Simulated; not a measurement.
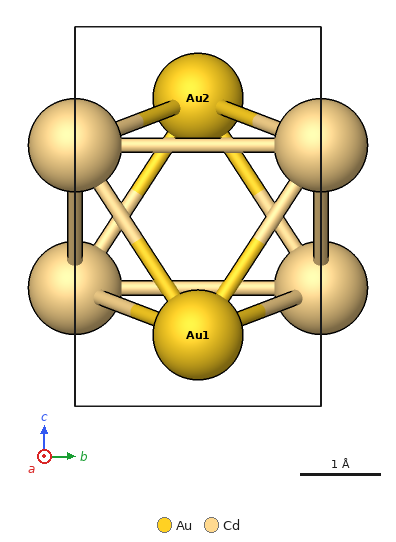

**Figure 1.** The input geometry of run A (ball-and-stick view of the cell of the calculation, along the a axis; atoms are numbered from 1 in the order of the input).

## CdAu: a changed input and its effect

System: CdAu (Pmma, 4 atoms in the cell).
Method of run A: Kohn-Sham DFT of a periodic cell, PBE, built-in PAW, no spin polarisation.

The structure derives from an entry of the Crystallography Open Database. Text and figures count atoms from 1; the logs count them from 0 in places.

Input file, run A:
```yaml
crystal:
  lattice:
    - [4.667238015, 0.0, 0.0]
    - [0.0, 3.0896145869, 0.0]
    - [0.0, 0.0, 4.7650986672]
  atoms:
    - { symbol: Au, position: [0.75, 0.5, 0.188] }
    - { symbol: Au, position: [0.25, 0.5, 0.812] }
    - { symbol: Cd, position: [0.75, 0.0, 0.688] }
    - { symbol: Cd, position: [0.25, 0.0, 0.312] }
hamiltonian:
  xc: pbe
  pseudopotentials: { kind: paw }
kpoints:
  mp_grid: { grid: [6, 8, 6] }
scf:
  occupations: { method: fermi_dirac, width: 0.05 }
output:
  forces: true
  stress: true
  eigenvalues: true
```

Command:
```bash
dft run input.yaml --threads 2 --pin off --max-ram 5120MiB --backend cpu --events-out ev --progress --plain --runs-dir out
```

Hardware: 2 threads of Intel Xeon @ 2.60GHz (Ice Lake), 24 GiB of memory available, shared host.

Output, shortened to warnings, some set-up lines, iterations and results (run A):
```
Basis set: ecut = 420 eV, 1335 PW (Γ), exchange–correlation on 64×48×64 points (8 copies of the dense FFT grid, shifted against one another)
Symmetry: 8 space group operations
k-points: 80 of 288
Initial density: superposition of atomic densities (neutral atoms: chi_scale 0, normalization atom), corrected by the library's trained network
[...]
SCF iter   1: F=—  HF=-42807.883678 eV  |F-HF|=—  |Δ(HF+E_count)|=         —  Δρ=2.20e-3  dr2=2.31e-3  ethr=1.77e-3  ⟨swp⟩=6.1  Hψ=12754  notcnv=0  defer=38
SCF iter   2: F=—  HF=-42807.885260 eV  |F-HF|=—  |Δ(HF+E_count)|=   1.58e-3  Δρ=1.23e-3  dr2=6.92e-4  ethr=2.96e-6  ⟨swp⟩=2.0  Hψ=6196  notcnv=0  defer=139
SCF iter   3: F=—  HF=-42807.885369 eV  |F-HF|=—  |Δ(HF+E_count)|=   1.10e-4  Δρ=2.61e-4  dr2=3.70e-5  ethr=8.87e-7  ⟨swp⟩=2.0  Hψ=5255  notcnv=0  defer=139
SCF iter   4: F=—  HF=-42807.885333 eV  |F-HF|=—  |Δ(HF+E_count)|=   3.63e-5  Δρ=7.50e-5  dr2=2.54e-6  ethr=4.75e-8  ⟨swp⟩=2.1  Hψ=5415  notcnv=0  defer=139
SCF iter   5: F=—  HF=-42807.885333 eV  |F-HF|=—  |Δ(HF+E_count)|=   2.33e-7  Δρ=1.79e-5  dr2=2.13e-7  ethr=3.26e-9  ⟨swp⟩=2.0  Hψ=6012  notcnv=0  defer=139
SCF iter   6: F=-42807.885333 eV  HF=-42807.885333 eV  |F-HF|=1.02e-8  |Δ(HF+E_count)|=   4.79e-8  Δρ=5.62e-6  dr2=2.21e-8  ethr=1.28e-10  ⟨swp⟩=8.7  Hψ=14992  notcnv=0
SCF 1 converged in 6 iterations: F = -42807.885333 eV  dr2 = 2.21e-8
SCF converged after 6 iterations
Free energy (F): -42807.885333 eV
Harris-Foulkes:  -42807.885333 eV  (|F-HF|=1.02e-8)
Internal energy: -42807.873352 eV  (E = F + TS)
E sigma→0 (E₀):  -42807.879343 eV
Entropy (-TS):   -0.011981 eV (-2.995 meV/atom)
Fermi energy:    20.069970 eV
--- Per-component energies (eV) ---
  E_band       = -1036.499058
  E_kinetic    = 2226.211141
  E_local      = -8515.328144  (includes V_loc(G=0)·N_el)
  E_nonlocal   = 211.331708
  E_hartree    = 3920.543897
  E_xc         = -814.767319
  E_vxc        = -1001.023677  (∫ρ·V_xc dr)
  E_paw        = -27577.054256  (= ΣΔE_a)
  E_vpaw       = -1798.773147  (= ΣTr[D̂ρ^β])
  E_aug_tail   = 0.002789  (compensation charges beyond the density's cutoff)
  E_ewald      = -12258.813169
  E_smearing   = -0.011981  (= −TS)
  E_closure    = -0.000000  (closes the sum)
  Σ components = -42807.885333   (vs F -42807.885333, Δ=0.00e0)
--- Forces (eV/Å), atoms counted from 1 ---
  atom   1  Au     0.00000000     0.00000000    -0.02055425
  atom   2  Au     0.00000000     0.00000000     0.02055425
  atom   3  Cd     0.00000000     0.00000000     0.20790308
  atom   4  Cd     0.00000000     0.00000000    -0.20790308
  max |Σ_I F_I| component: 0.00e0 eV/Å
--- Stress (GPa, compression-positive) ---
       16.121920       0.000000       0.000000
        0.000000      14.452954       0.000000
        0.000000       0.000000      17.436391
  P = ⅓ Tr σ = 16.0038 GPa (160.038 kbar)
```

For run B the input was changed thus:
```diff
-    - [4.667238015, 0.0, 0.0]
-    - [0.0, 3.0896145869, 0.0]
-    - [0.0, 0.0, 4.7650986672]
+    - [4.8271979795, 0.0, 0.0]
+    - [0.0, 3.1955047596, 0.0]
+    - [0.0, 0.0, 4.9284126039]
```

Predict how the results change.

With the same functional and potentials, run B lies 95.2 meV per atom lower. The pressure goes from 16.00 to 2.12 GPa. The volume per atom goes from 17.18 to 19.01 Å³. The number of SCF iterations is the same. The plane waves at Γ go from 1335 to 1483.

Output, shortened to warnings, some set-up lines, iterations and results (run B):
```
Basis set: ecut = 420 eV, 1483 PW (Γ), exchange–correlation on 72×48×72 points (8 copies of the dense FFT grid, shifted against one another)
Symmetry: 8 space group operations
k-points: 80 of 288
Initial density: superposition of atomic densities (neutral atoms: chi_scale 0, normalization atom), corrected by the library's trained network
[...]
SCF iter   1: F=—  HF=-42808.264017 eV  |F-HF|=—  |Δ(HF+E_count)|=         —  Δρ=1.75e-3  dr2=1.46e-3  ethr=1.77e-3  ⟨swp⟩=6.2  Hψ=12780  notcnv=0  defer=34
SCF iter   2: F=—  HF=-42808.265859 eV  |F-HF|=—  |Δ(HF+E_count)|=   1.84e-3  Δρ=1.02e-3  dr2=4.95e-4  ethr=1.87e-6  ⟨swp⟩=2.1  Hψ=6205  notcnv=0  defer=127
SCF iter   3: F=—  HF=-42808.265982 eV  |F-HF|=—  |Δ(HF+E_count)|=   1.23e-4  Δρ=2.01e-4  dr2=2.77e-5  ethr=6.35e-7  ⟨swp⟩=2.0  Hψ=5311  notcnv=0  defer=127
SCF iter   4: F=—  HF=-42808.266009 eV  |F-HF|=—  |Δ(HF+E_count)|=   2.62e-5  Δρ=6.48e-5  dr2=2.96e-6  ethr=3.55e-8  ⟨swp⟩=2.0  Hψ=4968  notcnv=0  defer=127
SCF iter   5: F=—  HF=-42808.266009 eV  |F-HF|=—  |Δ(HF+E_count)|=   1.56e-7  Δρ=1.83e-5  dr2=4.56e-7  ethr=3.79e-9  ⟨swp⟩=2.4  Hψ=6043  notcnv=0  defer=127
SCF iter   6: F=-42808.266009 eV  HF=-42808.266009 eV  |F-HF|=2.11e-8  |Δ(HF+E_count)|=   1.45e-8  Δρ=6.24e-6  dr2=4.39e-8  ethr=1.28e-10  ⟨swp⟩=8.7  Hψ=15008  notcnv=0
SCF 1 converged in 6 iterations: F = -42808.266009 eV  dr2 = 4.39e-8
SCF converged after 6 iterations
Free energy (F): -42808.266009 eV
Harris-Foulkes:  -42808.266009 eV  (|F-HF|=2.11e-8)
Internal energy: -42808.255849 eV  (E = F + TS)
E sigma→0 (E₀):  -42808.260929 eV
Entropy (-TS):   -0.010160 eV (-2.540 meV/atom)
Fermi energy:    17.593217 eV
--- Per-component energies (eV) ---
  E_band       = -1202.230919
  E_kinetic    = 2219.512427
  E_local      = -9159.254078  (includes V_loc(G=0)·N_el)
  E_nonlocal   = 212.094999
  E_hartree    = 4160.951758
  E_xc         = -811.088846
  E_vxc        = -995.912036  (∫ρ·V_xc dr)
  E_paw        = -27577.884987  (= ΣΔE_a)
  E_vpaw       = -1800.572273  (= ΣTr[D̂ρ^β])
  E_aug_tail   = 0.002948  (compensation charges beyond the density's cutoff)
  E_ewald      = -11852.590071
  E_smearing   = -0.010160  (= −TS)
  E_closure    = -0.000000  (closes the sum)
  Σ components = -42808.266009   (vs F -42808.266009, Δ=0.00e0)
--- Forces (eV/Å), atoms counted from 1 ---
  atom   1  Au     0.00000000     0.00000000    -0.04369195
  atom   2  Au     0.00000000     0.00000000     0.04369195
  atom   3  Cd     0.00000000     0.00000000     0.21202875
  atom   4  Cd     0.00000000     0.00000000    -0.21202875
  max |Σ_I F_I| component: 0.00e0 eV/Å
--- Stress (GPa, compression-positive) ---
        1.971951       0.000000       0.000000
        0.000000       2.064868       0.000000
        0.000000       0.000000       2.311428
  P = ⅓ Tr σ = 2.1161 GPa (21.161 kbar)
```

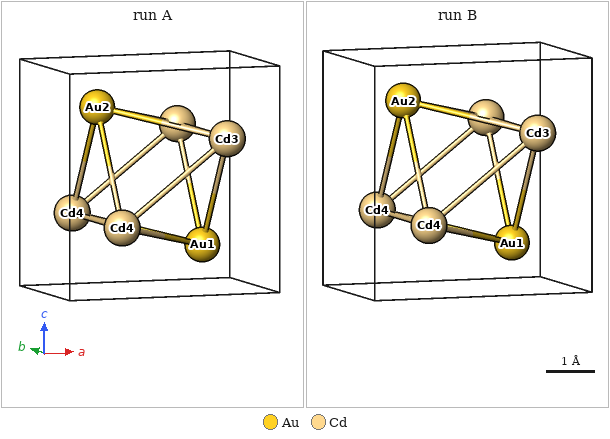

**Figure 2.** The two input geometries at one scale (ball-and-stick view of the cell of the calculation, seen slightly off an axis). The atoms keep their places relative to the cell (all moves are under 0.005 Å). Cell: a 4.667 → 4.827 Å (+3.4 %), b 3.090 → 3.196 Å (+3.4 %), c 4.765 → 4.928 Å (+3.4 %). Volume +10.6 %. Among the contacts that change: Au1–Au1 3.090 → 3.196 Å, Cd3–Cd3 3.090 → 3.196 Å, Cd3–Cd4 2.942 → 3.043 Å, Au1–Au2 2.942 → 3.043 Å.

The two runs side by side:

| quantity | run A | run B |
| --- | --- | --- |
| outcome | converged | converged |
| free energy per atom (eV) | −10701.9713 | −10702.0665 |
| energy per atom, smearing taken to zero (eV) | −10701.9698 | −10702.0652 |
| gap on the mesh (eV) | 0.00 | 0.00 |
| pressure (GPa) | 16.00 | 2.12 |
| volume per atom (Å³) | 17.18 | 19.01 |
| largest force (eV/Å) | 0.208 | 0.212 |
| SCF iterations | 6 | 6 |
| irreducible k-points | 80 | 80 |
| plane waves at Γ | 1335 | 1483 |
| wall time (shared host) | 4.2 s | 4.8 s |

For both runs: Spin–orbit coupling is left out, which matters for Au. For run A: The cell is under a pressure of 16.0 GPa at this level, so it is not at its volume of zero pressure.
